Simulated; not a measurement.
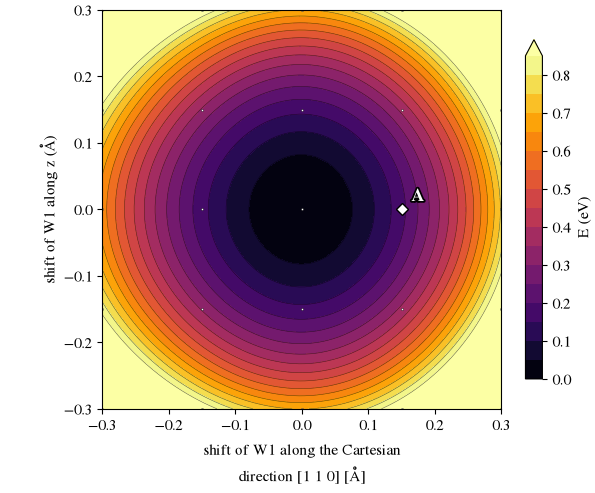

WC (P-6m2, No. 187; 2 atoms in the cell). Atom W1 is moved over a plane while all other atoms and the cell stay fixed (its periodic images move with it) (x along [1 0 0], y along [1 2 0], z along [0 0 1] of the conventional cell). Coordinates scanned: (1) shift of W1 along the Cartesian direction [1 1 0]; (2) shift of W1 along z. Grid: 5 × 5 points; 15 points were computed and 10 follow by symmetry. Points are written as (first, second). Energies: eV per cell, counted from the lowest grid point. The reference cell is the one listed in the database, not relaxed at this level. Level of theory: DFT PBEsol, scalar-relativistic, plane waves, PAW. Settings: cutoff 420 eV, k-mesh 18×18×16 in the order of the run's cell vectors, methfessel-paxton smearing 0.2 eV, no spin polarisation.

In the figure: filled contours, dots at the grid points, one colour for all values above the top of the scale, the point A. Between grid points the surface is interpolated.

Question: Is A at rest? If not, where is it pushed?

Answer: A, at (0.15 Å, 0.00 Å), is not a stationary point. The computed force is 2.5 eV/Å in the plane, pointing left in the picture (components −2.5 and 0.0 eV/Å).
